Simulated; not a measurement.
Geometry relaxation of In$_{8}$H$_{2}$N$_{8}$O (part 1 of 3)

The run: geometry relaxation of In$_{8}$H$_{2}$N$_{8}$O (slab, 19 atoms in the cell). Method and program: DFT PBE+D3(BJ), scalar-relativistic, plane waves, PAW, no spin polarisation.

The structure derives from a Materials Project entry. The input holds or restrains some coordinates. Forces given for the steps count only the free coordinates. It belongs to a series of runs on one base structure; here: 1 H2O a cell, upright, over a top N site. Figures and captions count atoms from 1; the log counts them from 0 in places.

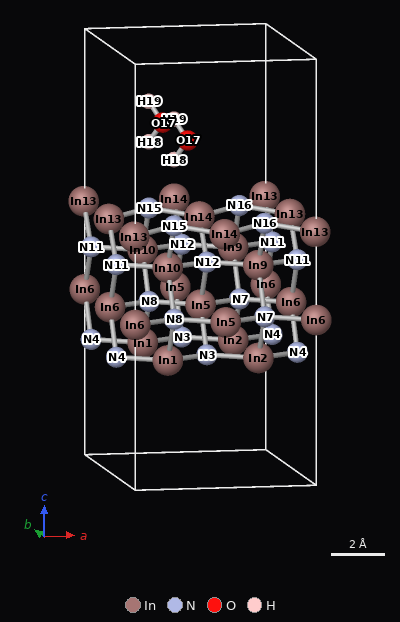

*The input geometry (ball-and-stick view of the 1 × 2 repeat of the cell, with the vacuum cut short, seen slightly off an axis; atoms are numbered from 1 in the order of the input). An atom can appear more than once, as a periodic image.*

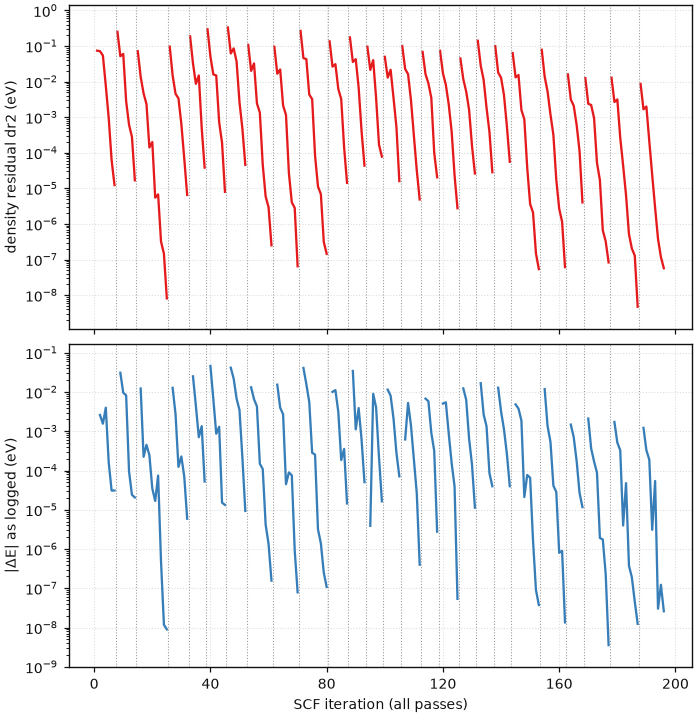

*Convergence of the self-consistent field: density residual dr2 and size of the energy change against the SCF iteration. The dotted lines part the SCF passes of the relaxation: geometry steps, rejected trials and re-solves on a re-selected basis.*

The 26 passes take 6 to 11 iterations each, 196 in all.

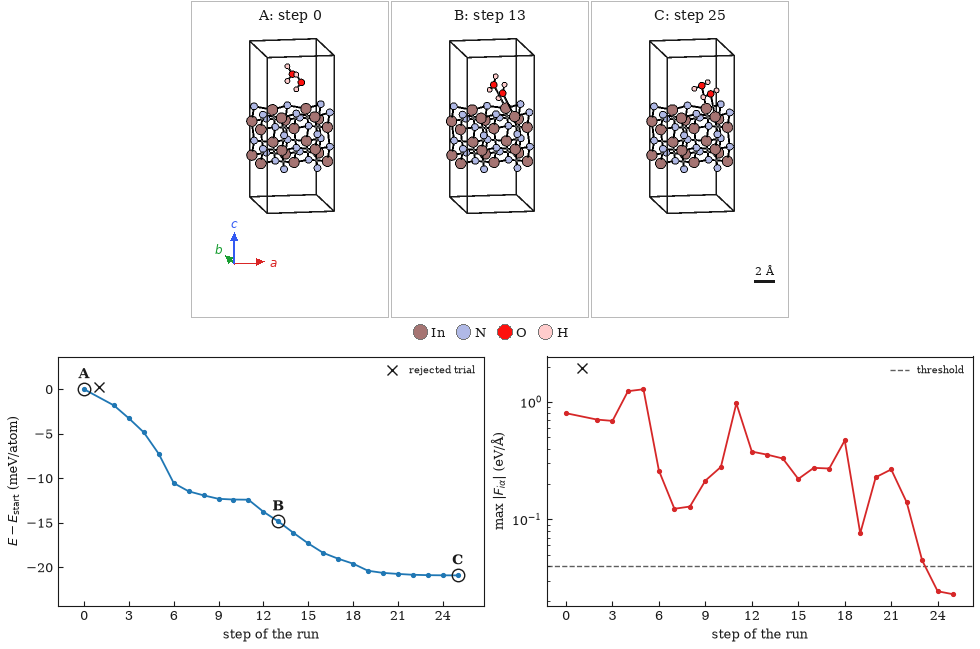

*Frames of the restrained relaxation (ball-and-stick view of the 1 × 2 repeat of the cell, with the vacuum cut short (origin shifted), seen slightly off an axis) above the curves, on which the letters mark them (the first geometry is step 0 here and step 1 in the log).*

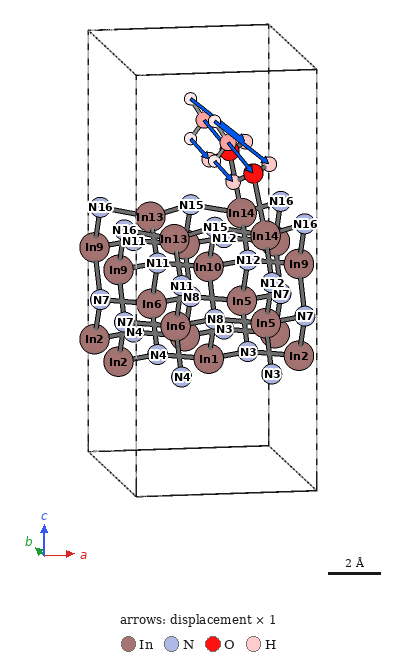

*Start (faint) and end (solid) with the displacements as blue arrows, at true length (ball-and-stick view of the 1 × 2 repeat of the cell, with the vacuum cut short (origin shifted), seen slightly off an axis).*

Over 25 geometry steps the energy falls by 20.9 meV per atom. The largest force component goes from 0.8 to 0.023 eV/Å. The line search rejected the trial step at point 1 (counted from 0) and went back. The atom that moves furthest is H19 (2.71 Å). Largest moves by element: H 2.71 Å, O 1.55 Å, In 0.07 Å, N 0.02 Å. The lattice vectors keep their values. Distances before and after: In14–O17 3.876 → 2.465 Å, In14–N15 2.079 → 2.114 Å, O17–H19 0.990 → 0.975 Å, In10–N15 2.181 → 2.169 Å. Among the angles that change: N15–In14–N16 117.0° → 114.5°, In10–N15–In14 101.4° → 103.5°. (Atoms are counted from 1 in the order of the input.)

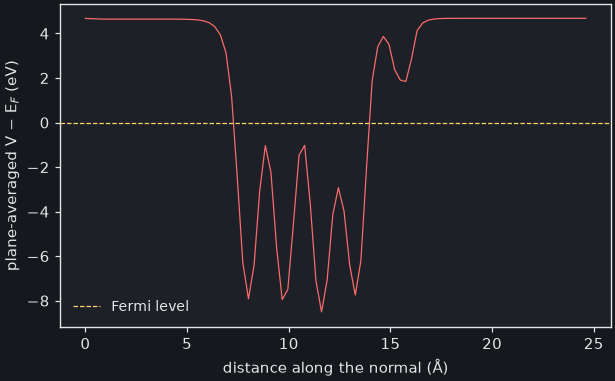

*Plane average of the electrostatic potential energy of an electron across the cell, from the Fermi level.*

The vacuum level lies 4.68 eV above the Fermi level on the upper side and 4.65 eV on the lower.

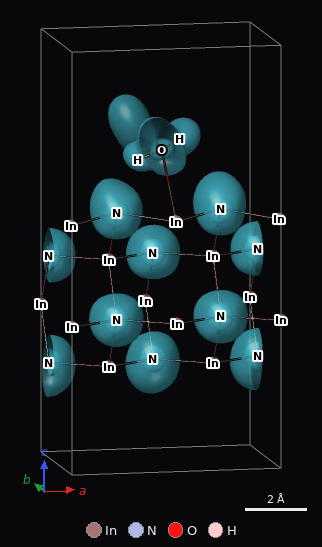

*Isosurface of the electron localisation function at 0.7 (cyan), seen slightly off an axis. Only the valence region is drawn (cores and ρ < 0.01 e/Å³ removed). Sticks mark near contacts.*

Along the contacts the grid gives the following. In–N (2.08 Å): the ELF is about 0.25 at the midpoint. In a PAW calculation such maps are meaningful between the atoms, not at the nuclei.

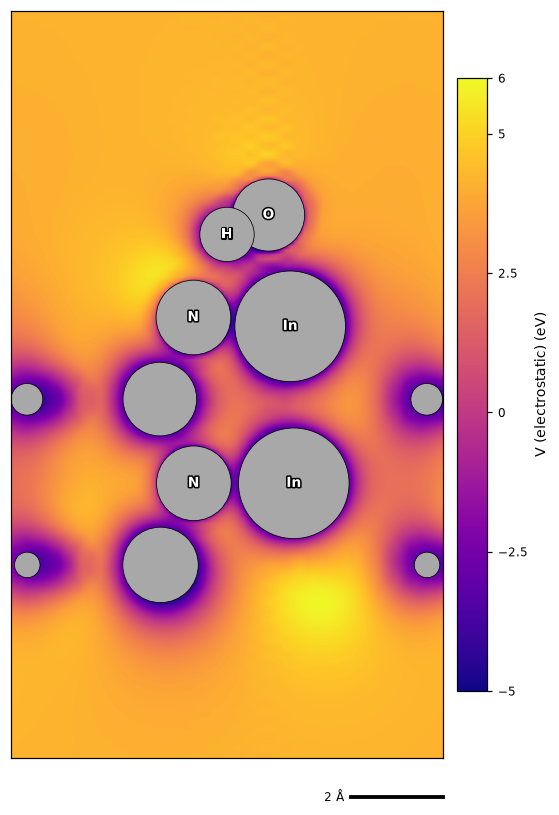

*Electrostatic potential energy of an electron on the (110) plane of the calculation cell, a cut from vacuum to vacuum. Grey discs, where drawn, cover atomic cores.*

Atoms in the plane: In, N, O and H.

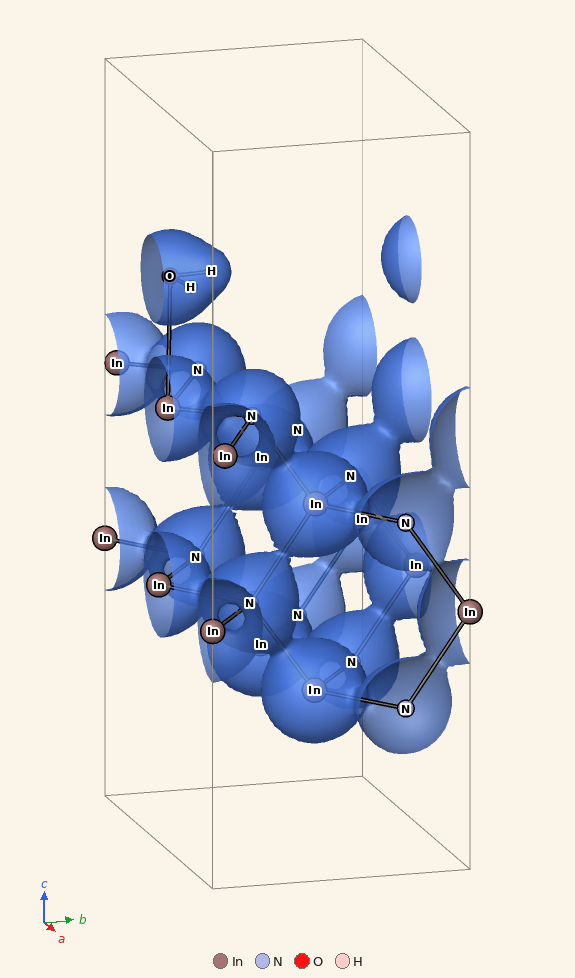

*Isosurface of the valence charge density (pseudo) at 0.5 e/Å³ (blue), seen slightly off an axis. Sticks mark near contacts.*

At this value the density is joined into sheets; it holds about 75 % of the electrons treated as valence (semicore included). It is pinched off along the In–O (2.46 Å) contacts. On the grid the lowest density along these lines, outside the cores, is 2.1 e/Å³ (O–H, 0.98 Å), 0.68 e/Å³ (In–N, 2.08 Å), 0.27 e/Å³ (In–O, 2.46 Å) and 0.6 e/Å³ (In–N, 2.15 Å).

The input that produced these results follows, with the program's output.

The input
```yaml
crystal:
  lattice:
    - [7.0902748289, 0.0, 0.0]
    - [0.0, 5.013581412, 0.0]
    - [0.0, 0.0, 24.8838061217]
  atoms:
    - { symbol: In, position: [0.25, 0.5, 0.3214942264] }
    - { symbol: In, position: [0.75, 0.5, 0.3214942264] }
    - { symbol: "N", position: [0.5, 0.75, 0.3214942264] }
    - { symbol: "N", position: [0.0, 0.75, 0.3214942264] }
    - { symbol: In, position: [0.5, 0.0, 0.3927280521] }
    - { symbol: In, position: [0.0, 0.0, 0.3927280521] }
    - { symbol: "N", position: [0.75, 0.25, 0.3927280521] }
    - { symbol: "N", position: [0.25, 0.25, 0.3927280521] }
    - { symbol: In, position: [0.75, 0.5046396975, 0.4661668846] }
    - { symbol: In, position: [0.25, 0.5046396975, 0.4661668846] }
    - { symbol: "N", position: [0.0, 0.7493104233, 0.4660104763] }
    - { symbol: "N", position: [0.5, 0.7493104233, 0.4660104763] }
    - { symbol: In, position: [0.0, 0.0453539912, 0.5288817824] }
    - { symbol: In, position: [0.5, 0.0453539912, 0.5288817824] }
    - { symbol: "N", position: [0.25, 0.2571655059, 0.538248796] }
    - { symbol: "N", position: [0.75, 0.2571655059, 0.538248796] }
    - { symbol: O, position: [0.3149812894, 0.1786000403, 0.6729950637] }
    - { symbol: H, position: [0.25, 0.2571655059, 0.6415288163] }
    - { symbol: H, position: [0.25, 0.2571655059, 0.7044653298] }
basis:
  ecutwfc: 420
kpoints:
  mp_grid: { grid: [3, 4, 1] }
hamiltonian:
  xc: pbe
  dispersion: d3bj
scf:
  occupations: { method: gaussian, width: 0.1 }
output:
  forces: true
  eigenvalues: true
  write_density: true
  write_potential: true
  elf: true
  volumetric_format: npy
relax:
  adjacent_minimum: "off"
  f_tol: 0.04
  max_steps: 100
  constraints: [{ sites: [0, 1, 2, 3, 4, 5, 6, 7] }]
efield:
  axis: 3
  dipole_correction: true
  ramp_width: 0.04
```

Launch command:
```bash
dft run input.yaml --threads 4 --pin off --max-ram 10240MiB --backend cpu --events-out ev --progress --plain --runs-dir out
```

What the program printed
```
Engine: dft, aarch64-unknown-linux-gnu
Pseudopotentials: kind: paw
Pseudopotential: In, paw, valence charge 13, recommended cutoff 420 eV (normal), In.paw
Pseudopotential: N, paw, valence charge 5, recommended cutoff 420 eV (normal), N.paw
Pseudopotential: O, paw, valence charge 6, recommended cutoff 420 eV (normal), O.paw
Pseudopotential: H, paw, valence charge 1, recommended cutoff 420 eV (normal), H.paw
Functional definition: PBE
  parameter kappa = 0.804
  parameter beta = 0.06672455060314922
  exchange = pbe_x(kappa = kappa, mu = beta*pi^2/3)
  correlation = pbe_c(beta = beta)
Crystal: 19 atoms, lattice volume = 884.561 Å³
Basis set: ecut = 420 eV, 17357 PW (Γ), exchange–correlation on 96×72×360 points (8 copies of the dense FFT grid, shifted against one another)
Bands: 95, of which v1, the nominal top of the filled ones, is band 76 counted from 1 (75 counted from 0)
Symmetry: 1 space group operations
Space group: P1 (ITA 1), of the structure as read, at distance tolerance 9.6e-5 Å
k-points: 7 of 12 (time reversal used)
Non-local potential: In, projectors of the file, l = 0: 2, l = 1: 2, l = 2: 2, l = 3: 2
Non-local potential: N, projectors of the file, l = 0: 2, l = 1: 2, l = 2: 1
Non-local potential: O, projectors of the file, l = 0: 2, l = 1: 2, l = 2: 1
Non-local potential: H, projectors of the file, l = 0: 2, l = 1: 1
PAW form: soft (Blöchl's): semilocal exchange-correlation on the pseudo side does not see the compensation charge
PAW one-centre angular grid: In, 590 points (default); XC on 64 Gauss nodes
PAW one-centre angular grid: N, 110 points (default); XC on 64 Gauss nodes
PAW one-centre angular grid: O, 110 points (default); XC on 64 Gauss nodes
PAW one-centre angular grid: H, 110 points (default); XC on 64 Gauss nodes
Initial density: superposition of atomic densities (neutral atoms: chi_scale 0, normalization atom), corrected by the library's trained network
Initial wavefunctions: pseudopotential atomic-orbital guess
Functional: x = pbe(κ = 0.804, μ = 0.2195149727645171), c = pbe(β = 0.06672455060314922)
SCF iter   1: F=—  HF=-48448.829177 eV  |F-HF|=—  |Δ(HF+E_count)|=         —  Δρ=2.54e-3  dr2=7.43e-2  ethr=1.77e-3  p=-0.066 e·Å  D=-1.35e-2 V/Å  ΔV_dip=0.34 eV  dr2_dipole=1.79e-3  V_vac-E_F(+/−)=5.07/4.74 eV  ⟨swp⟩=6.6  Hψ=2946  notcnv=0  defer=20
efield: sawtooth ramp at fractional position 0.9930 (placed from the atoms, in the widest stretch of the axis that holds none; the zero of the levels goes with the place), width 0.0400; the density the first Hamiltonian is built on has a dipole p = -0.066 e·Å; the dipole correction subtracts the counter field D = -1.35e-2 V/Å, which shifts the + side's vacuum level by +0.34 eV against the − side's; the planar-averaged density in the ramp window peaks in size at 1.6e-5 e/Å³
preconditioner: auto → Resta (q_TF=auto, 2.034 Å⁻¹)  ε∞=2.2  [insulator: Δε(μ)=0.442 eV  Ē_g=13.940 eV  σ=0.100 eV  W_gap=1.00  n_scr=130 (ndim 8)  ℏωp=15.4 eV  f_vac=0.628  D(μ)=0.02/eV (n_scr^D=0)  ε∞_Penn≈2.2  vacuum switching on, ρ_ref=1.4e-2 e/Å³]
SCF iter   2: F=—  HF=-48448.831780 eV  |F-HF|=—  |Δ(HF+E_count)|=   2.60e-3  Δρ=2.04e-3  dr2=7.18e-2  ethr=4.89e-5  p=-0.047 e·Å  D=-9.65e-3 V/Å  ΔV_dip=0.24 eV  dr2_dipole=1.33e-2  V_vac-E_F(+/−)=4.98/4.74 eV  ⟨swp⟩=2.9  Hψ=1141  notcnv=0  defer=60
SCF iter   3: F=—  HF=-48448.830224 eV  |F-HF|=—  |Δ(HF+E_count)|=   1.56e-3  Δρ=1.34e-3  dr2=5.41e-2  ethr=4.73e-5  p=-0.102 e·Å  D=-2.09e-2 V/Å  ΔV_dip=0.52 eV  dr2_dipole=1.21e-2  V_vac-E_F(+/−)=5.14/4.61 eV  ⟨swp⟩=2.0  Hψ=821  notcnv=0  defer=60
SCF iter   4: F=—  HF=-48448.826221 eV  |F-HF|=—  |Δ(HF+E_count)|=   4.00e-3  Δρ=6.50e-4  dr2=7.72e-3  ethr=3.56e-5  p=-0.086 e·Å  D=-1.75e-2 V/Å  ΔV_dip=0.44 eV  dr2_dipole=1.01e-3  V_vac-E_F(+/−)=5.07/4.64 eV  ⟨swp⟩=1.0  Hψ=770  notcnv=0  defer=63
SCF iter   5: F=—  HF=-48448.826061 eV  |F-HF|=—  |Δ(HF+E_count)|=   1.61e-4  Δρ=2.32e-4  dr2=9.56e-4  ethr=5.08e-6  p=-0.084 e·Å  D=-1.73e-2 V/Å  ΔV_dip=0.43 eV  dr2_dipole=1.03e-4  V_vac-E_F(+/−)=5.07/4.64 eV  ⟨swp⟩=2.0  Hψ=688  notcnv=0  defer=63
SCF iter   6: F=—  HF=-48448.826091 eV  |F-HF|=—  |Δ(HF+E_count)|=   3.09e-5  Δρ=7.98e-5  dr2=6.22e-5  ethr=6.29e-7  p=-0.084 e·Å  D=-1.71e-2 V/Å  ΔV_dip=0.43 eV  dr2_dipole=1.13e-7  V_vac-E_F(+/−)=5.06/4.64 eV  ⟨swp⟩=2.0  Hψ=755  notcnv=0  defer=63
SCF iter   7: F=-48448.826125 eV  HF=-48448.826122 eV  |F-HF|=2.83e-6  |Δ(HF+E_count)|=   3.10e-5  Δρ=3.89e-5  dr2=1.24e-5  ethr=2.63e-8  p=-0.084 e·Å  D=-1.72e-2 V/Å  ΔV_dip=0.43 eV  dr2_dipole=2.89e-7  V_vac-E_F(+/−)=5.06/4.64 eV  ⟨swp⟩=25.4  Hψ=7882  notcnv=0
SCF 1 converged in 7 iterations: F = -48448.826125 eV  dr2 = 1.24e-5
  greatest PAW one-centre occupation: 0.984 electrons in one spin orbital (limit 2), on the In atom at site 4 (counted from 0), in its partial waves of l = 2
relax step   1: F+E_penalty+E_count = -48448.82612530 eV  Δ(F+E_penalty+E_count) = +0.000e0 eV  max|allowed force component| = 8.023e-1 eV/Å  Δτ_max = 0.0000 Å  (7 SCF iters, dr2 threshold 4.00e-5 eV, accepted)
Initial density: handed on by an earlier stage of this run
Initial wavefunctions: those handed on with the density
iter 1 solved again at ethr=1.64e-4 eV; its pass at ethr=3.10e-3 eV (dr2=2.50e-1 eV) is discarded
```

Cost: the PBE+D3(BJ) relaxation behind this (19 atoms in its input) took 12 min of wall time on 4 threads of Arm Neoverse V1, with a peak memory of 2 GiB. The host was shared, so the time is rough. The program was a development build.
